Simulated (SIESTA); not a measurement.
**ZrPbO₃: 7 runs along one coordinate**

System: ZrPbO₃ (5 atoms in the cell).
Method: Kohn-Sham DFT of a periodic cell, LDA, PseudoDojo 0.4 standard, converted to PSML, no spin polarisation (SIESTA 5.4.2).

The 7 runs differ only in the geometry, by an even scaling of the cell at fixed fractional positions. The structure derives from a Materials Project entry.

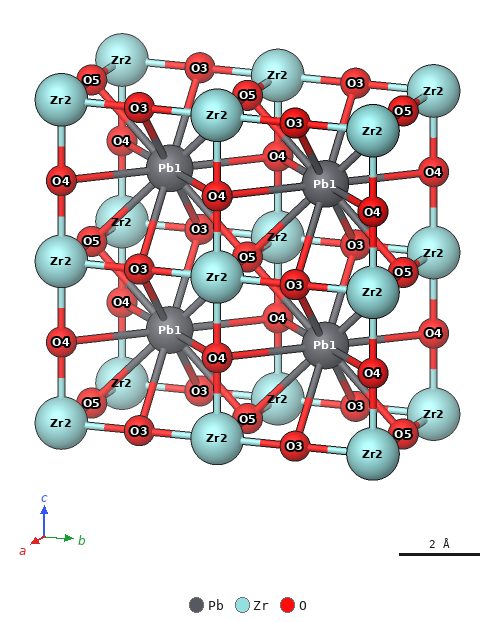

Figure 1. The structure of run 4 (ball-and-stick view of the cell of the calculation, repeated 1 × 2 × 2, seen slightly off an axis; atoms are numbered from 1 in the order of the input). An atom can appear more than once, as a periodic image.

## Input of run 4
```
SystemName                      ZrPbO3
SystemLabel                     ZrPbO3
NumberOfSpecies                 3
NumberOfAtoms                   5
%block ChemicalSpeciesLabel
  1  82 Pb
  2  40 Zr
  3   8 O
%endblock ChemicalSpeciesLabel

LatticeConstant                 1.0 Ang
%block LatticeVectors
     4.2089330000     0.0000000000     0.0000000000
     0.0000000000     4.2089330000     0.0000000000
     0.0000000000     0.0000000000     4.2089330000
%endblock LatticeVectors
AtomicCoordinatesFormat         Fractional
%block AtomicCoordinatesAndAtomicSpecies
     0.5000000000     0.5000000000     0.5000000000  1  Pb
     0.0000000000     0.0000000000     0.0000000000  2  Zr
     0.0000000000     0.5000000000     0.0000000000  3  O
     0.0000000000     0.0000000000     0.5000000000  3  O
     0.5000000000     0.0000000000     0.0000000000  3  O
%endblock AtomicCoordinatesAndAtomicSpecies

%block kgrid.MonkhorstPack
    4   0   0  0.0
    0   4   0  0.0
    0   0   4  0.0
%endblock kgrid.MonkhorstPack
XC.Functional                   LDA
XC.Authors                      PW92
PAO.BasisSize                   DZP
PAO.EnergyShift                 0.003 Ry
Mesh.Cutoff                     800 Ry
OccupationFunction              FD
ElectronicTemperature           0.05 eV
MaxSCFIterations                120
SCF.MustConverge                false
SCF.Mixer.Method                Pulay
SCF.Mixer.Weight                0.25
SCF.Mixer.History               8
SCF.DM.Tolerance                5.0e-05
SCF.H.Tolerance                 1.0e-03 eV
WriteForces                     true
Charge.Mulliken                 end
%block PAO.Basis
  Pb 4
  n=6 0 2
    6.142 0.000
  n=6 1 2
    8.773 0.000
  n=5 2 2
    4.164 0.000
  n=6 2 1
    8.773
  Zr 5
  n=4 0 2
    3.504 0.000
  n=5 0 2
    8.951 0.000
  n=4 1 2
    4.065 0.000
  n=5 1 1
    8.951
  n=4 2 2
    7.326 0.000
%endblock PAO.Basis
```

Command:
```bash
siesta ZrPbO3.fdf > ZrPbO3.out 2>&1
```

Lattice vectors (Å) and fractional positions of run 4:
```
   4.208933    0.000000    0.000000
   0.000000    4.208933    0.000000
   0.000000    0.000000    4.208933
Pb  0.500000  0.500000  0.500000
Zr  0.000000  0.000000  0.000000
O   0.000000  0.500000  0.000000
O   0.000000  0.000000  0.500000
O   0.500000  0.000000  0.000000
```

Run 5 differs from it as follows:
```diff
-     4.2089330000     0.0000000000     0.0000000000
-     0.0000000000     4.2089330000     0.0000000000
-     0.0000000000     0.0000000000     4.2089330000
+     4.2368075408     0.0000000000     0.0000000000
+     0.0000000000     4.2368075408     0.0000000000
+     0.0000000000     0.0000000000     4.2368075408
```

## Results, with one run withheld

| run | volume per atom (Å³) | free energy per atom, from the lowest run given (meV) | pressure (GPa) | gap on the mesh (eV) |
| --- | --- | --- | --- | --- |
| 1 | 14.018 | 0.00 | 1.33 | 2.33 |
| 2 | 14.316 | 0.99 | −2.33 | 2.26 |
| 3 | 14.614 | 8.48 | −5.62 | 2.20 |
| 4 | 14.912 | 21.72 | −8.57 | 2.14 |
| 5 | 15.211 | ? | ? | ? |
| 6 | 15.509 | 63.21 | −13.53 | 2.03 |
| 7 | 15.807 | 90.42 | −15.67 | 1.97 |

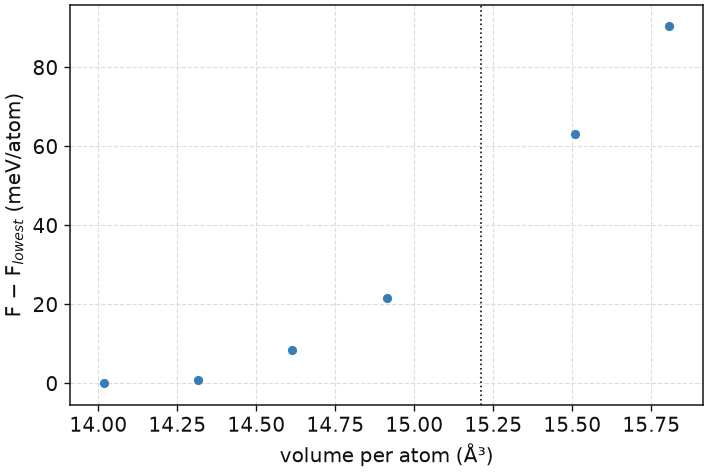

Figure 2. Free energy per atom of the runs given; the dotted line marks run 5.

What should run 5 give?

A cubic polynomial in V^(−2/3) (the Birch–Murnaghan form), fitted to the 6 runs given, misses them by at most 0.02 meV per atom. With x = V^(−2/3) − 0.16559 Å⁻², it reads F = 18.04 − 6613.1 x + 5.8934e+05 x² + 4.6515e+05 x³ (meV per atom). At run 5 it gives 40.18 meV per atom, and the run itself gives 40.17. The slope of the fit gives a pressure −dF/dV of −11.19 GPa there, and the run prints −11.21 GPa. The fit has its minimum at 14.122 Å³ per atom, where V d²F/dV² gives 176 GPa: the bulk modulus at this level, since symmetry fixes the shape and the positions. The gap on the mesh goes, without turning, from 2.33 eV in run 1 to 1.97 eV in run 7; run 5 has 2.08 eV. These are gaps of this functional on this mesh, which can miss the band edges; they aren't the measured gap.

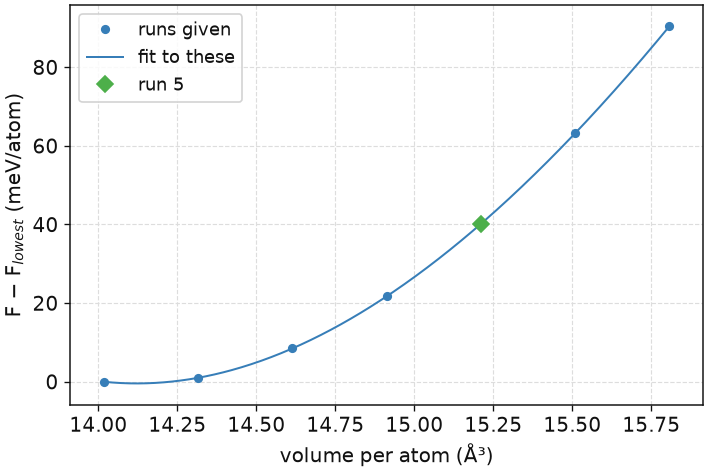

Figure 3. The fit and the withheld run.

## Some lines of the output (run 5)
```
[...]
outcell: Cell volume (Ang**3)        :     76.0530
stepf: Fermi-Dirac step function
siesta: Etot    =     -4630.472541
siesta: FreeEng =     -4630.472541
        iscf     Eharris(eV)        E_KS(eV)     FreeEng(eV)     dDmax    Ef(eV) dHmax(eV)
siesta: E_KS(eV) =            -4642.8634
siesta: E_KS - E_eggbox =     -4642.8634
siesta: Etot    =     -4642.863370
siesta: FreeEng =     -4642.863370
siesta:         Fermi =      -6.245208
siesta: Cell volume =         76.052975 Ang**3
    Orbital volume contribution        =           4.163241 eV
```

Notes: Points of doubt noted for this run: mulliken charges of long orbitals. Spin–orbit coupling is left out, which matters for Pb. With a small basis of atomic orbitals these values can differ much from converged plane-wave results.

Timing: 7 timed runs behind this (LDA single point; inputs of 5 atoms) needed 93 s to 2 min of wall time each (median 1.7 min), on one thread of Arm Neoverse V2. The hosts were shared, so the times are rough.
